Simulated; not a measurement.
## TiSi: one change and its effect

System: TiSi (P1, 2 atoms in the cell).
Method of run A: DFT PBEsol, scalar-relativistic, plane waves, PAW, no spin polarisation.

The structure derives from a Materials Project entry. Text and figures count atoms from 1; the logs count them from 0 in places.

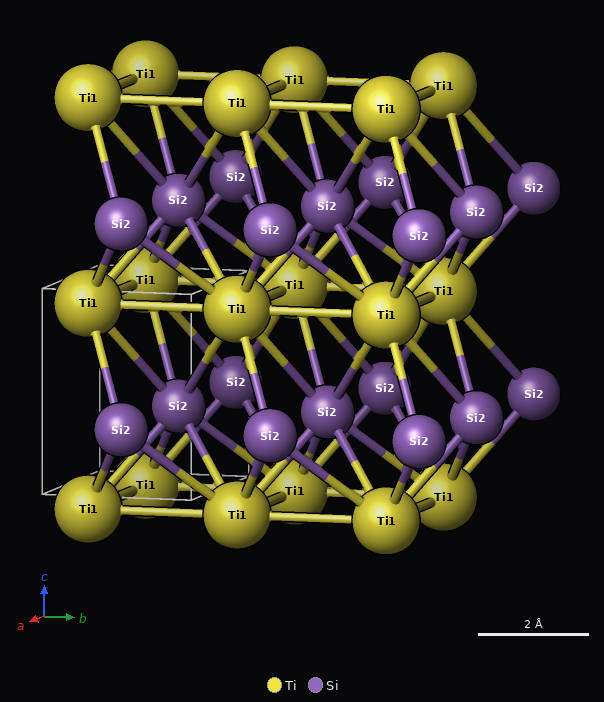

**Figure 1.** The structure as given in the input (ball-and-stick view of the cell of the calculation, repeated 2 × 3 × 2, seen slightly off an axis; atoms are numbered from 1 in the order of the input). An atom can appear more than once, as a periodic image.

**Input file, run A**
```yaml
crystal:
  lattice:
    - [1.816178, -2.117624, 0.0]
    - [1.816178, 2.117624, 0.0]
    - [0.0, 0.0, 3.803934]
  atoms:
    - { symbol: Ti, position: [0.5, 0.5, 0.0] }
    - { symbol: Si, position: [-0.0067878603, -0.0885800391, 0.4544668544] }
basis:
  ecutwfc: 420
kpoints:
  mp_grid: { grid: [18, 18, 12] }
hamiltonian:
  xc: pbesol
scf:
  occupations: { method: gaussian, width: 0.15 }
output:
  forces: true
  stress: true
  eigenvalues: true
```

Launched with:
```bash
dft run input.yaml --threads 1 --pin off --max-ram 2560MiB --backend cpu --events-out ev --progress --plain --runs-dir out
```

Hardware: 1 thread of Intel Xeon (Granite Rapids), 192 GiB of memory available, shared host.

**Output, shortened to warnings, some set-up lines, iterations and results (run A)**
```
Basis set: ecut = 420 eV, 573 PW (Γ), exchange–correlation on 40×40×54 points (8 copies of the dense FFT grid, shifted against one another)
Symmetry: 1 space group operations
k-points: 1948 of 3888 (time reversal used)
Initial density: superposition of atomic densities (neutral atoms: chi_scale 0, normalization atom), corrected by the library's trained network
[...]
SCF iter   1: F=—  HF=-3096.393468 eV  |F-HF|=—  |Δ(HF+E_count)|=         —  Δρ=6.87e-3  dr2=9.74e-3  ethr=1.77e-3  ⟨swp⟩=5.0  Hψ=125643  notcnv=0
SCF iter   2: F=—  HF=-3096.391042 eV  |F-HF|=—  |Δ(HF+E_count)|=   2.43e-3  Δρ=3.33e-3  dr2=2.36e-3  ethr=6.09e-5  ⟨swp⟩=1.1  Hψ=39364  notcnv=0
SCF iter   3: F=—  HF=-3096.390501 eV  |F-HF|=—  |Δ(HF+E_count)|=   5.41e-4  Δρ=4.11e-4  dr2=8.11e-5  ethr=1.47e-5  ⟨swp⟩=3.0  Hψ=39952  notcnv=0
SCF iter   4: F=—  HF=-3096.390435 eV  |F-HF|=—  |Δ(HF+E_count)|=   6.54e-5  Δρ=2.05e-4  dr2=2.68e-5  ethr=5.07e-7  ⟨swp⟩=2.1  Hψ=35091  notcnv=0
SCF iter   5: F=—  HF=-3096.390427 eV  |F-HF|=—  |Δ(HF+E_count)|=   8.45e-6  Δρ=2.76e-5  dr2=1.19e-7  ethr=1.68e-7  ⟨swp⟩=2.0  Hψ=30121  notcnv=0
SCF iter   6: F=-3096.390427 eV  HF=-3096.390427 eV  |F-HF|=5.23e-9  |Δ(HF+E_count)|=   4.17e-8  Δρ=6.95e-6  dr2=1.22e-8  ethr=6.25e-10  ⟨swp⟩=5.0  Hψ=101567  notcnv=0
SCF 1 converged in 6 iterations: F = -3096.390427 eV  dr2 = 1.22e-8
SCF converged after 6 iterations
Free energy (F): -3096.390427 eV
Harris-Foulkes:  -3096.390427 eV  (|F-HF|=5.23e-9)
Internal energy: -3096.379161 eV  (E = F + TS)
E sigma→0 (E₀):  -3096.384794 eV
Entropy (-TS):   -0.011266 eV (-5.633 meV/atom)
Fermi energy:    13.227018 eV
--- Per-component energies (eV) ---
  E_band       = -129.124024
  E_kinetic    = 317.390807
  E_local      = -968.733991  (includes V_loc(G=0)·N_el)
  E_nonlocal   = 35.533377
  E_hartree    = 416.021772
  E_xc         = -153.776455
  E_vxc        = -171.494337  (∫ρ·V_xc dr)
  E_paw        = -1521.929822  (= ΣΔE_a)
  E_vpaw       = -173.860572  (= ΣTr[D̂ρ^β])
  E_aug_tail   = 0.000134  (compensation charges beyond the density's cutoff)
  E_ewald      = -1221.055928
  E_core_change = 0.170945  (= ΣΔE_core)
  E_smearing   = -0.011266  (= −TS)
  E_closure    = 0.000000  (closes the sum)
  Σ components = -3096.390427   (vs F -3096.390427, Δ=0.00e0)
--- Forces (eV/Å), atoms counted from 1 ---
  atom   1  Ti    -1.14904788    -0.20817236    -1.56232431
  atom   2  Si     1.14906257     0.20816249     1.56229968
  max |Σ_I F_I| component: 2.46e-5 eV/Å
--- Stress (GPa, compression-positive) ---
       -0.280210      -0.367187       4.674755
       -0.367189      -2.200662       2.194606
        4.674748       2.194607       2.449304
  P = ⅓ Tr σ = -0.0105 GPa (-0.105 kbar)
```

Run B used a changed input.

**The two runs side by side**

```tsv
quantity	run A	run B
outcome	converged	converged
free energy per atom (eV)	−1548.1952	−1548.2975
energy per atom, smearing taken to zero (eV)	−1548.1924	−1548.2944
gap on the mesh (eV)	0.00	0.00
pressure (GPa)	−0.01	−3.72
largest force (eV/Å)	1.951	0.649
SCF iterations	6	6
irreducible k-points	1948	1948
plane waves at Γ	573	573
wall time (shared host)	29 s	28 s
```

Which change of the input explains these differences?

The change (lines with − go, lines with + come):
```diff
-    - { symbol: Si, position: [-0.0067878603, -0.0885800391, 0.4544668544] }
+    - { symbol: Si, position: [0.0025454476, 0.0332175147, 0.5170749296] }
```

With the same functional and potentials, run B lies 102.3 meV per atom lower. The pressure goes from −0.01 to −3.72 GPa. The largest force goes from 1.951 to 0.649 eV/Å. The number of SCF iterations is the same.

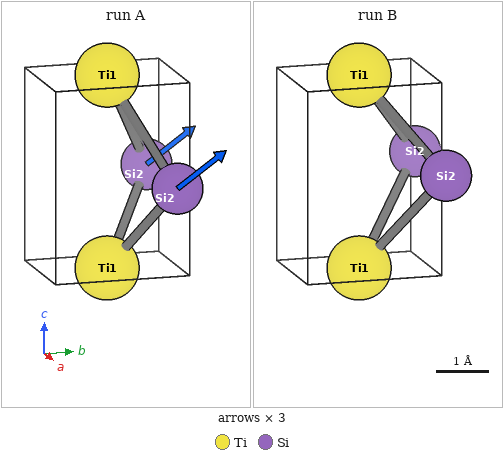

**Figure 2.** The two input geometries at one scale (ball-and-stick view of the cell of the calculation, seen slightly off an axis). The blue arrows on the first give the shifts of the atoms relative to the cell, magnified 3 times. The largest move is that of Si2, 0.41 Å. Ti stays in place. The cell doesn't change. Among the contacts that change: Ti1–Si2 2.880 → 2.539 Å.

**Output, shortened to warnings, some set-up lines, iterations and results (run B)**
```
Basis set: ecut = 420 eV, 573 PW (Γ), exchange–correlation on 40×40×54 points (8 copies of the dense FFT grid, shifted against one another)
Symmetry: 1 space group operations
k-points: 1948 of 3888 (time reversal used)
Initial density: superposition of atomic densities (neutral atoms: chi_scale 0, normalization atom), corrected by the library's trained network
[...]
SCF iter   1: F=—  HF=-3096.598033 eV  |F-HF|=—  |Δ(HF+E_count)|=         —  Δρ=6.72e-3  dr2=9.58e-3  ethr=1.77e-3  ⟨swp⟩=5.0  Hψ=124627  notcnv=0
SCF iter   2: F=—  HF=-3096.595623 eV  |F-HF|=—  |Δ(HF+E_count)|=   2.41e-3  Δρ=3.24e-3  dr2=2.26e-3  ethr=5.98e-5  ⟨swp⟩=1.1  Hψ=39471  notcnv=0
SCF iter   3: F=—  HF=-3096.595085 eV  |F-HF|=—  |Δ(HF+E_count)|=   5.38e-4  Δρ=2.79e-4  dr2=2.27e-5  ethr=1.41e-5  ⟨swp⟩=3.0  Hψ=39815  notcnv=0
SCF iter   4: F=—  HF=-3096.595034 eV  |F-HF|=—  |Δ(HF+E_count)|=   5.13e-5  Δρ=1.69e-4  dr2=2.13e-5  ethr=1.42e-7  ⟨swp⟩=2.0  Hψ=36742  notcnv=0
SCF iter   5: F=-3096.595027 eV  HF=-3096.595027 eV  |F-HF|=1.72e-8  |Δ(HF+E_count)|=   7.08e-6  Δρ=2.32e-5  dr2=7.11e-8  ethr=1.33e-7  ⟨swp⟩=2.0  Hψ=30284  notcnv=0
SCF iter   6: F=-3096.595027 eV  HF=-3096.595027 eV  |F-HF|=1.43e-8  |Δ(HF+E_count)|=   4.22e-8  Δρ=6.62e-6  dr2=2.01e-8  ethr=4.44e-10  ⟨swp⟩=2.2  Hψ=85550  notcnv=0
SCF 1 converged in 6 iterations: F = -3096.595027 eV  dr2 = 2.01e-8
SCF converged after 6 iterations
Free energy (F): -3096.595027 eV
Harris-Foulkes:  -3096.595027 eV  (|F-HF|=1.43e-8)
Internal energy: -3096.582644 eV  (E = F + TS)
E sigma→0 (E₀):  -3096.588836 eV
Entropy (-TS):   -0.012382 eV (-6.191 meV/atom)
Fermi energy:    13.257874 eV
--- Per-component energies (eV) ---
  E_band       = -128.872907
  E_kinetic    = 316.523655
  E_local      = -960.739627  (includes V_loc(G=0)·N_el)
  E_nonlocal   = 35.189577
  E_hartree    = 412.490326
  E_xc         = -153.535694
  E_vxc        = -171.191638  (∫ρ·V_xc dr)
  E_paw        = -1521.771253  (= ΣΔE_a)
  E_vpaw       = -173.631218  (= ΣTr[D̂ρ^β])
  E_aug_tail   = 0.000130  (compensation charges beyond the density's cutoff)
  E_ewald      = -1224.910704
  E_core_change = 0.170945  (= ΣΔE_core)
  E_smearing   = -0.012382  (= −TS)
  E_closure    = 0.000000  (closes the sum)
  Σ components = -3096.595027   (vs F -3096.595027, Δ=0.00e0)
--- Forces (eV/Å), atoms counted from 1 ---
  atom   1  Ti     0.39465353     0.05861716     0.51216763
  atom   2  Si    -0.39466590    -0.05861359    -0.51215135
  max |Σ_I F_I| component: 1.63e-5 eV/Å
--- Stress (GPa, compression-positive) ---
       -3.787072      -0.034652       0.651040
       -0.034653      -4.285853       0.319284
        0.651038       0.319284      -3.099044
  P = ⅓ Tr σ = -3.7240 GPa (-37.240 kbar)
```
